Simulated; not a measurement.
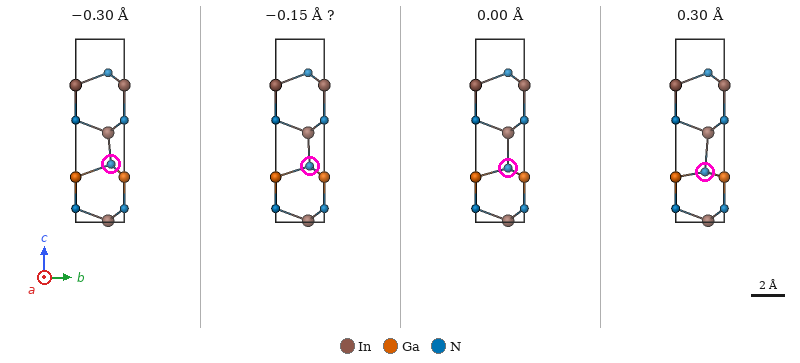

Energy scan for solid In3GaN4 (P3m1), in which an N atom (one in each cell of 8 atoms) is moved towards the nearest copy of atom 5 (N) at 3.182 Å, all else fixed. The picture is a ball-and-stick view of the cell of the calculation, seen along the a axis. The ringed atoms are those of the scanned coordinate.

Computed with DFT PBEsol, scalar-relativistic, plane waves, PAW. Settings: plane-wave cutoff 420 eV; k-point mesh 12 × 12 × 4; occupations gaussian; smearing width 0.15 eV; no spin polarisation. Energies (free energies at the smearing named) are counted from the relaxed crystal.

| displacement (Å) | energy change (meV/cell) |
| --- | --- |
| −0.3000 | 548 |
| −0.2250 | 302 |
| −0.1500 | ? |
| −0.0750 | 33 |
| 0.0000 | 0 |
| 0.0750 | 32 |
| 0.1500 | 131 |
| 0.2250 | 298 |
| 0.2625 | 409 |
| 0.3000 | 539 |

### One row is withheld. What is its energy?

A straight line between the two neighbours gives 168 meV/cell. A cubic through the four nearest rows (−0.3000, −0.2250, −0.0750, 0.0000) gives, with Lagrange weights, (−0.1667)(548) + (0.6667)(302) + (0.6667)(33) + (−0.1667)(0) = 132 meV/cell. The calculation gives 132 meV/cell, so the cubic is right to the digits shown and the straight line 36 meV/cell too high, as the curve bends upwards here.

The whole profile:

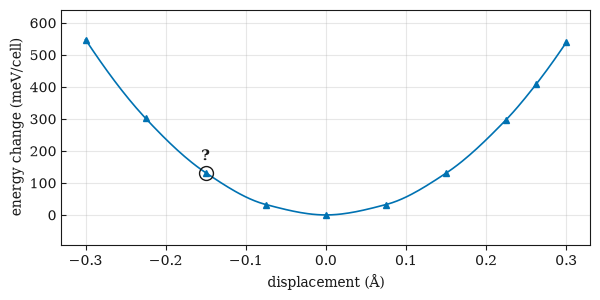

Time and hardware: 10 of the runs behind this (PBEsol single point; inputs of 8 atoms) took 23 to 45 s of wall time each (median 32 s), on 2 threads of Arm Neoverse V1 or Arm Neoverse V2. Launch command: `dft run input.yaml --threads 2 --pin off --max-ram 5120MiB --backend cpu --events-out ev --progress --plain --runs-dir out`. The hosts were shared with other jobs. The program was a development build.
